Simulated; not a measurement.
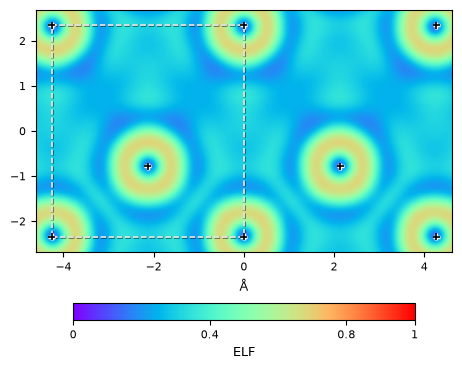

The ELF on a plane through atoms (crosses mark nuclei in the plane).

All numbers below come from an electronic-structure code, DFT r2SCAN, scalar-relativistic, plane waves, PAW.

Candidates:
A. Ag, a = 4.62 Å, b = 4.62 Å, c = 4.62 Å, α = 60.00°, β = 60.00°, γ = 60.00°. Space group Im-3m; a cell that goes back to a database of computed crystals (as listed there, or changed since), not necessarily the ambient phase.
B. Al2Cu, a = 5.73 Å, b = 5.73 Å, c = 5.73 Å, α = 90.00°, β = 90.00°, γ = 90.00°. Space group Fm-3m; a cell that goes back to a database of computed crystals (as listed there, or changed since), not necessarily the ambient phase; computed without spin polarisation.
C. Ru, a = 2.70 Å, b = 2.70 Å, c = 4.27 Å, α = 90.00°, β = 90.00°, γ = 120.00°. Space group P6₃/mmc; a cell that goes back to a database of computed crystals (as listed there, or changed since), not necessarily the ambient phase; computed without spin polarisation.

Question: Which system is this?

Answer: Candidate C: Ru on the (110) plane of the conventional cell, which holds Ru. Ru–Ru (2.64 Å): the ELF is about 0.35 at the midpoint.

Wall times: r2SCAN single point (4 atoms), 33 s on one thread of Intel Xeon at 2.5 GHz (Skylake/Cascade Lake); r2SCAN cell relaxation (2 runs, 2 to 3 atoms), 53 to 88 s each on one thread of Arm Neoverse V2. Each time covers all that its run computed. The hosts were shared, so the times are rough. The program was a development build.
